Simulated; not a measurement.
# What a change does: single-point calculation on SiO₂

System: SiO₂ (I-42d, 6 atoms in the cell).
Method of run 1: DFT PBE, scalar-relativistic, plane waves, PAW, no spin polarisation.

The structure derives from an entry of the Crystallography Open Database. Text and figures count atoms from 1; the logs count them from 0 in places.

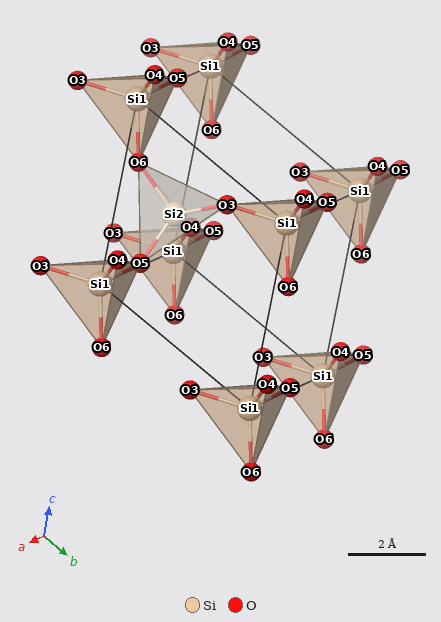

The structure as given in the input (polyhedral view of the cell of the calculation, seen slightly off an axis; polyhedra are completed across the faces of the cell; atoms are numbered from 1 in the order of the input). An atom can appear more than once, as a periodic image.

Input file, run 1:
```yaml
crystal:
  lattice:
    - [-2.5762035013, 2.5762035013, 3.6893906705]
    - [2.5762035013, -2.5762035013, 3.6893906705]
    - [2.5762035013, 2.5762035013, -3.6893906705]
  atoms:
    - { symbol: Si, position: [0.0, 0.0, 0.0] }
    - { symbol: Si, position: [0.75, 0.25, 0.5] }
    - { symbol: O, position: [0.9670112602, 0.625, 0.8420112602] }
    - { symbol: O, position: [0.375, 0.2170112602, 0.3420112602] }
    - { symbol: O, position: [0.7829887398, 0.125, 0.1579887398] }
    - { symbol: O, position: [0.875, 0.0329887398, 0.6579887398] }
basis:
  ecutwfc: 420
kpoints:
  mp_grid: { grid: [6, 6, 6] }
hamiltonian:
  xc: pbe
scf:
  occupations: { method: gaussian, width: 0.05 }
output:
  forces: true
  stress: true
  eigenvalues: true
```

Launched with:
```bash
dft run input.yaml --threads 2 --pin off --max-ram 5120MiB --backend cpu --events-out ev --progress --plain --runs-dir out
```

Hardware: 2 threads of Arm Neoverse V2, 24 GiB of memory available, shared host.

Output, shortened to warnings, some set-up lines, iterations and results (run 1):
```
Basis set: ecut = 420 eV, 1917 PW (Γ), exchange–correlation on 72×72×72 points (8 copies of the dense FFT grid, shifted against one another)
Symmetry: 8 space group operations
k-points: 30 of 216 (time reversal used)
Initial density: superposition of atomic densities (neutral atoms: chi_scale 0, normalization atom), corrected by the library's trained network
[...]
SCF iter   1: F=—  HF=-3548.094950 eV  |F-HF|=—  |Δ(HF+E_count)|=         —  Δρ=1.03e-3  dr2=3.09e-4  ethr=1.77e-3  ⟨swp⟩=6.7  Hψ=3933  notcnv=0
SCF iter   2: F=—  HF=-3548.096917 eV  |F-HF|=—  |Δ(HF+E_count)|=   1.97e-3  Δρ=4.54e-4  dr2=5.93e-5  ethr=9.66e-7  ⟨swp⟩=2.7  Hψ=1508  notcnv=0  defer=11
SCF iter   3: F=—  HF=-3548.097389 eV  |F-HF|=—  |Δ(HF+E_count)|=   4.72e-4  Δρ=2.05e-4  dr2=1.67e-5  ethr=1.85e-7  ⟨swp⟩=2.0  Hψ=1088  notcnv=0  defer=1
SCF iter   4: F=—  HF=-3548.097452 eV  |F-HF|=—  |Δ(HF+E_count)|=   6.27e-5  Δρ=4.50e-5  dr2=1.22e-6  ethr=5.22e-8  ⟨swp⟩=2.0  Hψ=1061  notcnv=0  defer=1
SCF iter   5: F=-3548.097452 eV  HF=-3548.097452 eV  |F-HF|=3.32e-8  |Δ(HF+E_count)|=   1.48e-8  Δρ=1.41e-5  dr2=8.70e-8  ethr=3.81e-9  ⟨swp⟩=2.0  Hψ=961  notcnv=0  defer=1
SCF iter   6: F=-3548.097452 eV  HF=-3548.097452 eV  |F-HF|=1.79e-9  |Δ(HF+E_count)|=   5.15e-8  Δρ=1.60e-6  dr2=8.37e-10  ethr=2.72e-10  ⟨swp⟩=5.6  Hψ=2965  notcnv=0
SCF 1 converged in 6 iterations: F = -3548.097452 eV  dr2 = 8.37e-10
SCF converged after 6 iterations
Free energy (F): -3548.097452 eV
Harris-Foulkes:  -3548.097452 eV  (|F-HF|=1.79e-9)
Internal energy: -3548.097452 eV  (E = F + TS)
E sigma→0 (E₀):  -3548.097452 eV
Fermi energy:    2.870524 eV
--- Per-component energies (eV) ---
  E_band       = -204.174343
  E_kinetic    = 796.276369
  E_local      = -2401.445376  (includes V_loc(G=0)·N_el)
  E_nonlocal   = 237.842404
  E_hartree    = 892.878999
  E_xc         = -406.048453
  E_vxc        = -470.968962  (∫ρ·V_xc dr)
  E_paw        = -1661.066045  (= ΣΔE_a)
  E_vpaw       = -151.646978  (= ΣTr[D̂ρ^β])
  E_aug_tail   = 0.010147  (compensation charges beyond the density's cutoff)
  E_ewald      = -1006.545498
  E_smearing   = -0.000000  (= −TS)
  E_closure    = -0.000000  (closes the sum)
  Σ components = -3548.097452   (vs F -3548.097452, Δ=0.00e0)
--- Forces (eV/Å), atoms counted from 1 ---
  atom   1  Si     0.00000000    -0.00000000    -0.00000000
  atom   2  Si     0.00000000     0.00000000     0.00000000
  atom   3  O     -0.00000000    -0.47353900     0.00000000
  atom   4  O     -0.47353900     0.00000000     0.00000000
  atom   5  O     -0.00000000     0.47353900    -0.00000000
  atom   6  O      0.47353900    -0.00000000    -0.00000000
  max |Σ_I F_I| component: 6.94e-18 eV/Å
--- Stress (GPa, compression-positive) ---
       -7.342975       0.000000       0.000000
        0.000000      -7.342975       0.000000
        0.000000       0.000000      -5.845506
  P = ⅓ Tr σ = -6.8438 GPa (-68.438 kbar)
```

For run 2 the input was changed thus:
```diff
-  mp_grid: { grid: [6, 6, 6] }
+  mp_grid: { grid: [6, 5, 7] }
+  max_iter: 80
```

Predict how the results change.

The free energy of run 2 is 0.02 meV per atom lower, which comes mainly from the change of mesh; a solver setting shouldn't move a converged energy. The number of SCF iterations is the same. The irreducible k-points go from 30 to 106. On the same kind of shared host run 2 took about 3.4 times as long.

Output, shortened to warnings, some set-up lines, iterations and results (run 2):
```
Warning: crystal.symmetry: narrowed to the stabiliser of the k-point mesh — unitary ops 8 → 1; excluded 7 operations that carry a point of the 6×5×7 mesh (shift [0, 0, 0]) off the mesh (the run samples exactly the mesh kpoints.mp_grid names, as under crystal.symmetry.detect: false, and its converged state has the mesh's symmetry, not the crystal's; ε∞, the Born charges and the force constants of …
Basis set: ecut = 420 eV, 1917 PW (Γ), exchange–correlation on 72×72×72 points (8 copies of the dense FFT grid, shifted against one another)
Symmetry: 1 space group operations
k-points: 106 of 210 (time reversal used)
Initial density: superposition of atomic densities (neutral atoms: chi_scale 0, normalization atom), corrected by the library's trained network
[...]
SCF iter   1: F=—  HF=-3548.094968 eV  |F-HF|=—  |Δ(HF+E_count)|=         —  Δρ=1.03e-3  dr2=3.02e-4  ethr=1.77e-3  ⟨swp⟩=6.7  Hψ=14052  notcnv=0  defer=2
SCF iter   2: F=—  HF=-3548.097013 eV  |F-HF|=—  |Δ(HF+E_count)|=   2.04e-3  Δρ=4.49e-4  dr2=5.71e-5  ethr=9.44e-7  ⟨swp⟩=2.6  Hψ=5292  notcnv=0  defer=40
SCF iter   3: F=—  HF=-3548.097497 eV  |F-HF|=—  |Δ(HF+E_count)|=   4.84e-4  Δρ=1.93e-4  dr2=1.56e-5  ethr=1.78e-7  ⟨swp⟩=2.0  Hψ=3869  notcnv=0  defer=4
SCF iter   4: F=—  HF=-3548.097549 eV  |F-HF|=—  |Δ(HF+E_count)|=   5.16e-5  Δρ=4.80e-5  dr2=1.46e-6  ethr=4.87e-8  ⟨swp⟩=2.1  Hψ=3738  notcnv=0  defer=4
SCF iter   5: F=—  HF=-3548.097549 eV  |F-HF|=—  |Δ(HF+E_count)|=   1.50e-7  Δρ=1.53e-5  dr2=1.07e-7  ethr=4.55e-9  ⟨swp⟩=2.0  Hψ=3389  notcnv=0  defer=4
SCF iter   6: F=-3548.097549 eV  HF=-3548.097549 eV  |F-HF|=1.85e-9  |Δ(HF+E_count)|=   5.60e-8  Δρ=1.70e-6  dr2=1.01e-9  ethr=3.13e-10  ⟨swp⟩=7.7  Hψ=10314  notcnv=0
SCF 1 converged in 6 iterations: F = -3548.097549 eV  dr2 = 1.01e-9
SCF converged after 6 iterations
Free energy (F): -3548.097549 eV
Harris-Foulkes:  -3548.097549 eV  (|F-HF|=1.85e-9)
Internal energy: -3548.097549 eV  (E = F + TS)
E sigma→0 (E₀):  -3548.097549 eV
Fermi energy:    2.870531 eV
--- Per-component energies (eV) ---
  E_band       = -204.174267
  E_kinetic    = 796.274104
  E_local      = -2401.445294  (includes V_loc(G=0)·N_el)
  E_nonlocal   = 237.844415
  E_hartree    = 892.879046
  E_xc         = -406.047863
  E_vxc        = -470.968200  (∫ρ·V_xc dr)
  E_paw        = -1661.066606  (= ΣΔE_a)
  E_vpaw       = -151.647528  (= ΣTr[D̂ρ^β])
  E_aug_tail   = 0.010147  (compensation charges beyond the density's cutoff)
  E_ewald      = -1006.545498
  E_smearing   = -0.000000  (= −TS)
  E_closure    = 0.000000  (closes the sum)
  Σ components = -3548.097549   (vs F -3548.097549, Δ=0.00e0)
--- Forces (eV/Å), atoms counted from 1 ---
  atom   1  Si     0.00000682    -0.00002678    -0.00000428
  atom   2  Si     0.00002159    -0.00000687    -0.00001819
  atom   3  O     -0.00001038    -0.47356088     0.00000509
  atom   4  O     -0.47357808     0.00000527     0.00001453
  atom   5  O     -0.00000146     0.47356230    -0.00000813
  atom   6  O      0.47356134     0.00002699     0.00001132
  max |Σ_I F_I| component: 3.47e-7 eV/Å
--- Stress (GPa, compression-positive) ---
       -7.342715       0.000086      -0.000081
        0.000086      -7.342933      -0.000028
       -0.000081      -0.000028      -5.845276
  P = ⅓ Tr σ = -6.8436 GPa (-68.436 kbar)
```

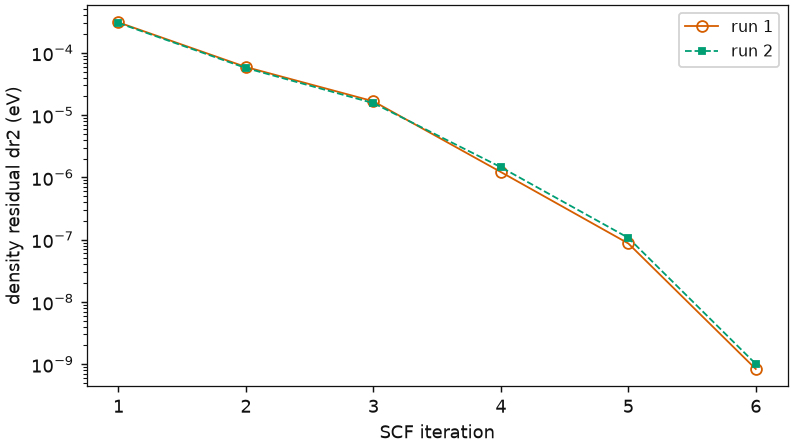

Convergence of the two runs: density residual dr2 against the SCF iteration. Run 1 takes 6 iterations in all, and run 2 takes 6.

The two runs side by side:

```csv
quantity,run 1,run 2
outcome,converged,converged
free energy per atom (eV),−591.3496,−591.3496
gap on the mesh (eV),5.42,5.42
pressure (GPa),−6.84,−6.84
largest force (eV/Å),0.474,0.474
SCF iterations,6,6
irreducible k-points,30,106
plane waves at Γ,1917,1917
wall time (shared host),2.7 s,9.1 s
```

For run 1: The cell is under a tension of 6.8 GPa at this level, so it is not at its equilibrium volume. For run 2: The input was spoiled on purpose: a mesh that breaks the symmetry (`kpoints.mp_grid.grid`). It hardly changed the energy here: the run converged to that of the sound run within 1 meV per atom. Warnings: the k-point mesh lowers the symmetry that the run can use.
